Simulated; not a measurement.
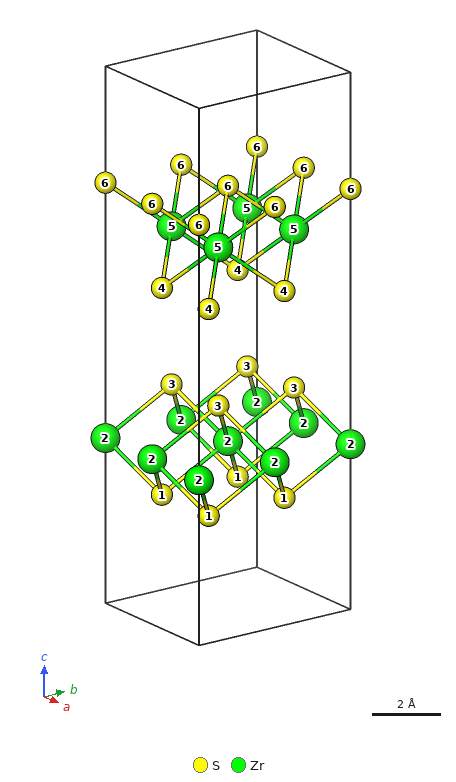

The structure (ball-and-stick view of the 2 × 2 repeat of the cell, with the vacuum cut short, seen slightly off an axis; atoms are numbered from 1 in the order of the input). Near neighbours in the crystal (not all of them lie inside the picture): S has 3 Zr at 2.56 Å; Zr has 6 S at 2.56 Å.

## Single-point calculation of ZrS₂

- system: ZrS₂ (slab, 6 atoms in the cell)
- method: DFT PBE+D3(BJ), scalar-relativistic, plane waves, PAW, no spin polarisation

The structure derives from an entry of the Crystallography Open Database. Figures and captions count atoms from 1; the log counts them from 0 in places.

The program's output:
```
Engine: dft, x86_64-unknown-linux-gnu
Pseudopotentials: kind: paw
Pseudopotential: S, paw, valence charge 6, recommended cutoff 420 eV (normal), S.paw
Pseudopotential: Zr, paw, valence charge 12, recommended cutoff 420 eV (normal), Zr.paw
Functional definition: PBE
  parameter kappa = 0.804
  parameter beta = 0.06672455060314922
  exchange = pbe_x(kappa = kappa, mu = beta*pi^2/3)
  correlation = pbe_c(beta = beta)
Crystal: 6 atoms, lattice volume = 269.010 Å³
Basis set: ecut = 420 eV, 5189 PW (Γ), exchange–correlation on 50×50×320 points (8 copies of the dense FFT grid, shifted against one another)
Bands: 30, of which v1, the nominal top of the filled ones, is band 24 counted from 1 (23 counted from 0)
Symmetry: 6 space group operations
Space group: P3m1 (ITA 156), of the structure as read, at distance tolerance 6.5e-5 Å
k-points: 12 of 81 (time reversal used)
Non-local potential: S, projectors of the file, l = 0: 2, l = 1: 2, l = 2: 2
Non-local potential: Zr, projectors of the file, l = 0: 3, l = 1: 2, l = 2: 2, l = 3: 2
PAW form: soft (Blöchl's): semilocal exchange-correlation on the pseudo side does not see the compensation charge
PAW one-centre angular grid: S, 110 points (default); XC on 64 Gauss nodes
PAW one-centre angular grid: Zr, 590 points (default); XC on 64 Gauss nodes
Initial density: superposition of atomic densities (neutral atoms: chi_scale 0, normalization atom), corrected by the library's trained network
Initial wavefunctions: pseudopotential atomic-orbital guess
Functional: x = pbe(κ = 0.804, μ = 0.2195149727645171), c = pbe(β = 0.06672455060314922)
SCF iter   1: F=—  HF=-11986.983532 eV  |F-HF|=—  |Δ(HF+E_count)|=         —  Δρ=9.86e-4  dr2=8.49e-3  ethr=1.77e-3  p=-0.000 e·Å  D=-2.05e-4 V/Å  ΔV_dip=0.00 eV  dr2_dipole=4.19e-5  V_vac-E_F(+/−)=5.71/5.70 eV  ⟨swp⟩=6.6  Hψ=1712  notcnv=0
efield: sawtooth ramp at fractional position 0.8684 (placed from the atoms, in the widest stretch of the axis that holds none; the zero of the levels goes with the place), width 0.0400; the density the first Hamiltonian is built on has a dipole p = -0.000 e·Å; the dipole correction subtracts the counter field D = -2.05e-4 V/Å, which shifts the + side's vacuum level by +0.00 eV against the − side's; the planar-averaged density in the ramp window peaks in size at 5.2e-5 e/Å³
preconditioner: auto → Resta (q_TF=auto, 2.047 Å⁻¹)  ε∞=4.2  [insulator: Δε(μ)=1.095 eV  Ē_g=7.211 eV  σ=0.050 eV  W_gap=1.00  n_scr=32 (ndim 8)  ℏωp=12.8 eV  f_vac=0.473  D(μ)=0.00/eV (n_scr^D=0)  ε∞_Penn≈4.2  vacuum switching on, ρ_ref=3.8e-3 e/Å³]
SCF iter   2: F=—  HF=-11986.985170 eV  |F-HF|=—  |Δ(HF+E_count)|=   1.64e-3  Δρ=5.83e-4  dr2=1.41e-3  ethr=1.77e-5  p=0.001 e·Å  D=6.87e-4 V/Å  ΔV_dip=-0.02 eV  dr2_dipole=4.03e-7  V_vac-E_F(+/−)=5.77/5.79 eV  ⟨swp⟩=2.1  Hψ=702  notcnv=0  defer=1
SCF iter   3: F=—  HF=-11986.985458 eV  |F-HF|=—  |Δ(HF+E_count)|=   2.88e-4  Δρ=2.83e-4  dr2=4.54e-4  ethr=2.94e-6  p=0.001 e·Å  D=7.59e-4 V/Å  ΔV_dip=-0.02 eV  dr2_dipole=3.35e-6  V_vac-E_F(+/−)=5.78/5.80 eV  ⟨swp⟩=2.1  Hψ=474  notcnv=0  defer=1
SCF iter   4: F=—  HF=-11986.985888 eV  |F-HF|=—  |Δ(HF+E_count)|=   4.30e-4  Δρ=7.84e-5  dr2=4.53e-5  ethr=9.46e-7  p=0.002 e·Å  D=1.14e-3 V/Å  ΔV_dip=-0.03 eV  dr2_dipole=1.96e-7  V_vac-E_F(+/−)=5.81/5.83 eV  ⟨swp⟩=2.2  Hψ=476  notcnv=0  defer=1
SCF iter   5: F=—  HF=-11986.985930 eV  |F-HF|=—  |Δ(HF+E_count)|=   4.14e-5  Δρ=3.11e-5  dr2=8.21e-6  ethr=9.44e-8  p=0.002 e·Å  D=1.26e-3 V/Å  ΔV_dip=-0.03 eV  dr2_dipole=5.14e-8  V_vac-E_F(+/−)=5.82/5.85 eV  ⟨swp⟩=2.0  Hψ=490  notcnv=0  defer=1
SCF iter   6: F=—  HF=-11986.985928 eV  |F-HF|=—  |Δ(HF+E_count)|=   1.97e-6  Δρ=1.83e-5  dr2=2.08e-6  ethr=1.71e-8  p=0.002 e·Å  D=1.34e-3 V/Å  ΔV_dip=-0.03 eV  dr2_dipole=9.87e-14  V_vac-E_F(+/−)=5.83/5.86 eV  ⟨swp⟩=2.0  Hψ=517  notcnv=0  defer=1
SCF iter   7: F=—  HF=-11986.985927 eV  |F-HF|=—  |Δ(HF+E_count)|=   1.12e-7  Δρ=6.86e-6  dr2=2.72e-7  ethr=4.33e-9  p=0.002 e·Å  D=1.35e-3 V/Å  ΔV_dip=-0.03 eV  dr2_dipole=7.06e-10  V_vac-E_F(+/−)=5.83/5.86 eV  ⟨swp⟩=2.0  Hψ=501  notcnv=0  defer=1
SCF iter   8: F=-11986.985927 eV  HF=-11986.985927 eV  |F-HF|=8.24e-10  |Δ(HF+E_count)|=   1.91e-8  Δρ=1.64e-6  dr2=1.22e-8  ethr=2.08e-10  p=0.002 e·Å  D=1.35e-3 V/Å  ΔV_dip=-0.03 eV  dr2_dipole=1.04e-10  V_vac-E_F(+/−)=5.83/5.86 eV  ⟨swp⟩=15.9  Hψ=2916  notcnv=0
SCF 1 converged in 8 iterations: F = -11986.985927 eV  dr2 = 1.22e-8
  greatest PAW one-centre occupation: 0.995 electrons in one spin orbital (limit 2), on the Zr atom at site 1 (counted from 0), in its partial waves of l = 0
SCF converged after 8 iterations
Free energy (F): -11986.985927 eV
Harris-Foulkes:  -11986.985927 eV  (|F-HF|=8.24e-10)
Internal energy: -11986.985927 eV  (E = F + TS)
E sigma→0 (E₀):  -11986.985927 eV
Fermi energy:    0.913140 eV
Dipole field:    D = 0.001341 V/Å  (p = 0.001994 e·Å, saw-weighted, corrected)
Work function:   Φ+ = 5.8297 eV   Φ− = 5.8610 eV
Levels:          The Fermi level and band energies are counted from a zero that moves with the ramp; work functions are not
--- Per-component energies (eV) ---
  E_band       = -646.197043
  E_kinetic    = 1093.493019
  E_local      = -20920.622683  (includes V_loc(G=0)·N_el)
  E_nonlocal   = 269.163857
  E_hartree    = 9912.003565
  E_xc         = -713.704675
  E_vxc        = -733.833853  (∫ρ·V_xc dr)
  E_paw        = -8307.666512  (= ΣΔE_a)
  E_vpaw       = -178.403757  (= ΣTr[D̂ρ^β])
  E_aug_tail   = 0.000054  (compensation charges beyond the density's cutoff)
  E_efield     = 0.000001  (sawtooth field / dipole correction)
  E_vefield    = 0.000003  (∫n·V_field dr)
  E_ewald      = 6682.063514
  E_disp       = -1.716068  (pairwise vdW)
  E_smearing   = -0.000000  (= −TS)
  E_closure    = 0.000000  (closes the sum)
  Σ components = -11986.985927   (vs F -11986.985927, Δ=0.00e0)
--- Forces (eV/Å), atoms counted from 1 ---
  atom   1  S      0.00000000     0.00000000     0.00691694
  atom   2  Zr     0.00000000     0.00000000     0.04955773
  atom   3  S      0.00000000    -0.00000000     0.05157432
  atom   4  S      0.00000000    -0.00000000    -0.05138802
  atom   5  Zr    -0.00000000    -0.00000000    -0.04736108
  atom   6  S      0.00000000     0.00000000    -0.00927364
  max |Σ_I F_I| component: 2.63e-5 eV/Å
--- Band table (eV; the first three rows and the last of 12) ---
  k-point 0: bands = ["-48.5141", "-48.4843", "-26.5816", "-26.5522", "-26.4244", "-26.4244", "-26.3947", "-26.3947", "-12.1416", "-12.0606", "-11.0021", "-10.8849", "-3.6378", "-3.2460", "-2.2823", "-2.2823", "-2.2522", "-2.2522", "-0.8391", "-0.1592", "0.3223", "0.3223", "0.3695", "0.3695", "2.0191", "2.0191", "2.0482", "2.0482", "2.8687", "3.0362"]
  k-point 1: bands = ["-48.5117", "-48.4819", "-26.5745", "-26.5451", "-26.4574", "-26.4315", "-26.4277", "-26.4018", "-12.0146", "-11.9345", "-11.0155", "-10.9069", "-3.4805", "-3.1045", "-2.5589", "-2.4622", "-2.2097", "-2.1778", "-0.5205", "-0.4508", "-0.3703", "-0.0070", "0.0325", "0.0465", "2.0877", "2.1184", "2.4227", "2.4538", "3.0292", "3.2356"]
  k-point 2: bands = ["-48.5057", "-48.4759", "-26.5576", "-26.5387", "-26.5282", "-26.5090", "-26.4493", "-26.4196", "-11.6851", "-11.6096", "-11.0413", "-10.9546", "-3.1688", "-2.9149", "-2.7938", "-2.5869", "-2.0684", "-2.0305", "-1.7102", "-1.6413", "-0.4601", "-0.4002", "-0.1954", "0.0396", "1.8840", "1.9281", "3.0616", "3.0971", "3.4043", "3.6017"]
  k-point 11: bands = ["-48.4911", "-48.4613", "-26.6135", "-26.6134", "-26.5838", "-26.5837", "-26.5124", "-26.4829", "-10.9373", "-10.9252", "-10.9149", "-10.8943", "-2.9529", "-2.9444", "-2.8985", "-2.8904", "-2.7938", "-2.7305", "-1.5950", "-1.5376", "-1.5058", "-1.4447", "-1.2231", "-1.1444", "2.7751", "2.8034", "3.4450", "3.5049", "3.5330", "3.5843"]
```

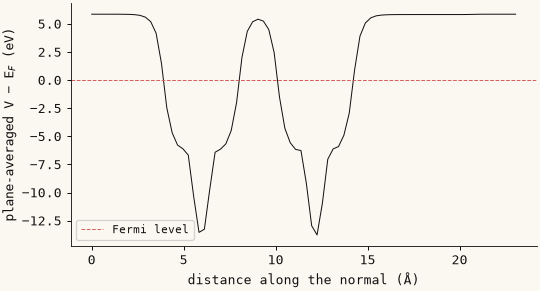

Plane average of the electrostatic potential energy of an electron across the cell, from the Fermi level. The vacuum level lies 5.83 eV above the Fermi level on the upper side and 5.86 eV on the lower.

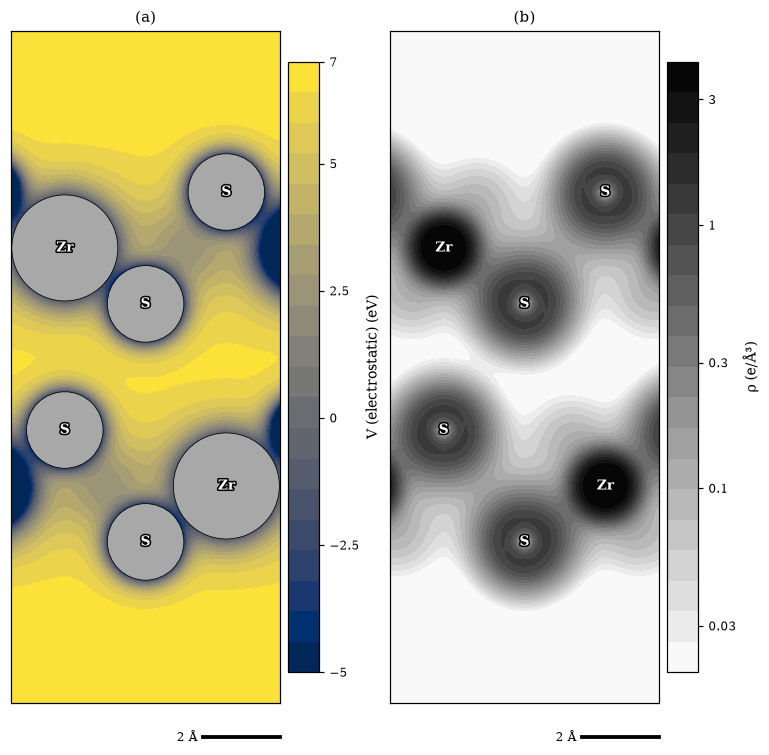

(a) electrostatic potential energy of an electron; (b) valence pseudo-density on the (110) plane of the calculation cell, a cut from vacuum to vacuum. Grey discs, where drawn, cover atomic cores. Atoms in the plane: S and Zr. Zr–S (2.56 Å): ρ is about 0.44 e/Å³ halfway. The density dies away to nearly zero in the vacuum. The fields are those of the smooth PAW valence density.

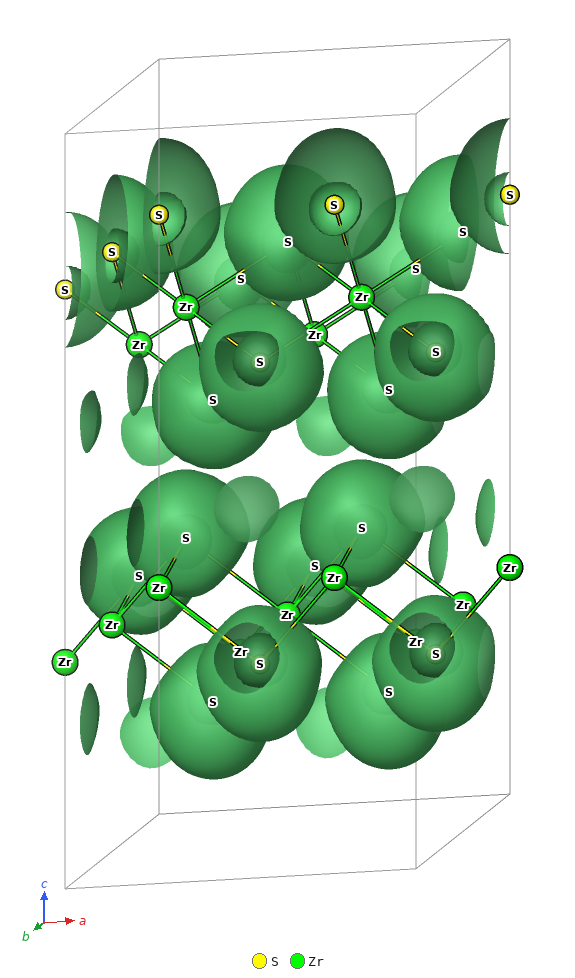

Isosurface of the ELF at 0.7 (green), seen at an oblique angle. Core shells and regions of very low density are left out. Sticks mark near contacts. Counts are for one cell; the picture repeats the cell along the surface.  Values along some short contacts: Zr–S (2.56 Å): the ELF is about 0.40 at the midpoint.

The run was set up as follows.

The input:
```yaml
crystal:
  lattice:
    - [3.6485682298, 0.0, 0.0]
    - [-1.8242841149, 3.1597527745, 0.0]
    - [0.0, 0.0, 23.3341567059]
  atoms:
    - { symbol: S, position: [0.6666666667, 0.3333333333, 0.1928503377] }
    - { symbol: Zr, position: [0.0, 0.0, 0.2553569538] }
    - { symbol: S, position: [0.3333333333, 0.6666666667, 0.31786357] }
    - { symbol: S, position: [0.6666666667, 1.3333333333, 0.4588585946] }
    - { symbol: Zr, position: [1.3333333333, 1.6666666667, 0.5213652108] }
    - { symbol: S, position: [1.0, 1.0, 0.5838718269] }
basis:
  ecutwfc: 420
kpoints:
  mp_grid: { grid: [9, 9, 1] }
hamiltonian:
  xc: pbe
  dispersion: d3bj
scf:
  occupations: { method: gaussian, width: 0.05 }
output:
  forces: true
  eigenvalues: true
  write_density: true
  write_potential: true
  elf: true
  volumetric_format: npy
efield:
  axis: 3
  dipole_correction: true
  ramp_width: 0.04
```

Run as:
```bash
dft run input.yaml --threads 1 --pin off --max-ram 3072MiB --backend cpu --events-out ev --progress --plain --runs-dir out
```

Results in brief:

- outcome: converged
- electrons treated: 48
- free energy: −11986.9859 eV
- vacuum level above the Fermi level, top face: 5.83 eV
- vacuum level above the Fermi level, bottom face: 5.86 eV
- Fermi energy: 0.913 eV
- gap on the k-point mesh: 1.09 eV
- work function (upper face): 5.83 eV
- largest force (length of the vector): 0.052 eV/Å
- hardware: 1 thread of Intel Xeon @ 2.50GHz (Skylake/Cascade Lake), 64 GiB of memory available, shared host
- wall time: 12 s
- peak memory: 0.46 GiB
